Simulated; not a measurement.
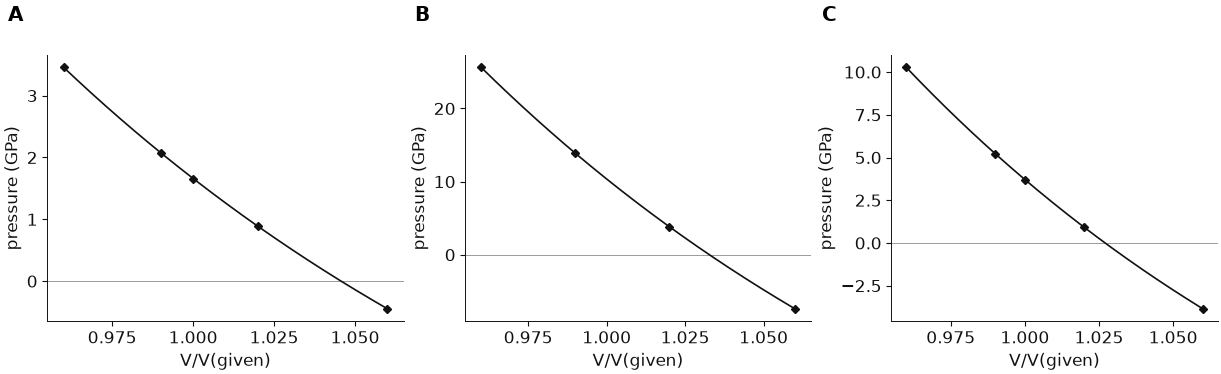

Each panel shows the pressure against V/V(given) for one of these solids: MgTe, P6_3mc (No. 186), 33.0 Å³/atom; TaN, P6/mmm (No. 191), 11.3 Å³/atom; WSe₂, P6_3/mmc (No. 194), 20.3 Å³/atom.

Method: periodic Kohn-Sham DFT of a crystal at fixed atoms, scaled to the stated factor times the given cell; pressure positive in compression. Level: PBE.

> Which panel belongs to which solid?

A is MgTe (pressure from −0.447 GPa to 3.457 GPa); B is TaN (pressure from −7.4 GPa to 25.6 GPa); C is WSe₂ (pressure from −3.9 GPa to 10.3 GPa).

For MgTe, limits of the calculation: field gradient without spin-orbit coupling on heavy atoms; no spin-orbit coupling on heavy atoms; the atomic fractions, and in a volume scan the shape, are frozen while scaling, which makes layered, chain and framework solids too stiff.

For TaN, limits of the calculation: field gradient without spin-orbit coupling on heavy atoms; no gap: field gradients move with the k mesh; no spin-orbit coupling on heavy atoms; the atomic fractions, and in a volume scan the shape, are frozen while scaling, which makes layered, chain and framework solids too stiff.

For WSe₂, limits of the calculation: field gradient without spin-orbit coupling on heavy atoms; no spin-orbit coupling on heavy atoms; the atomic fractions, and in a volume scan the shape, are frozen while scaling, which makes layered, chain and framework solids too stiff.

Run times: 14 timed runs behind this (inputs of 4 to 6 atoms) needed 2.6 to 55 s of wall time each (median 8.5 s), on 1 to 2 threads of various Arm Neoverse and Intel Xeon processors. Launch command of the longest: `dft run input.yaml --threads 1 --pin off --max-ram 6144MiB --backend cpu --events-out ev --progress --plain --runs-dir out`. The hosts were shared, and the program was a development build.
